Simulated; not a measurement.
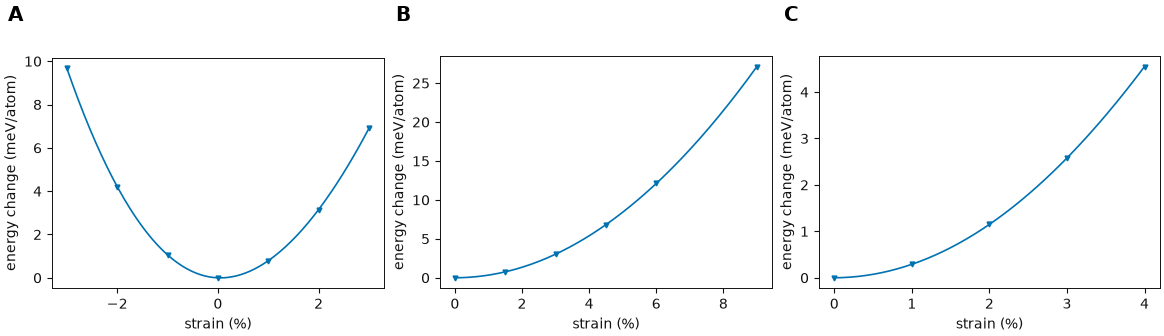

Each panel shows the energy change against strain for one of these solids: Ag, P6_3/mmc (No. 194), 17.3 Å³/atom, strain kind clamped c; Si, P6_3/mmc (No. 194), 20.2 Å³/atom, strain kind shear ca; Ti, P6_3/mmc (No. 194), 17.3 Å³/atom, strain kind shear ca.

How it was computed, with an electronic-structure code: energy, stress and cell of a relaxed crystal along a series of strains, atoms and what the cell freedom names relaxed within the symmetry; stress is positive in compression; plane waves with PAW datasets, Γ-centred k mesh; energies extrapolated to zero smearing. Level: r2SCAN, no spin polarisation.

Match the panels to the solids.

Answer. A is Ag (energy change from 0.00 meV/atom to 9.67 meV/atom); B is Si (energy change from 0.00 meV/atom to 27.13 meV/atom); C is Ti (energy change from 0.00 meV/atom to 4.55 meV/atom).

For Ag, limits of the calculation: given cell holds a small stress on this mesh.

For Si, limits of the calculation: a crossing between the sampled k points may be missed.

Time and hardware: 18 timed runs behind this (inputs of 2 to 4 atoms) took 3.9 s to 8.5 min of wall time each (median 97 s), on one thread of various AMD EPYC and Intel Xeon processors. The hosts were shared, and the program was a development build.
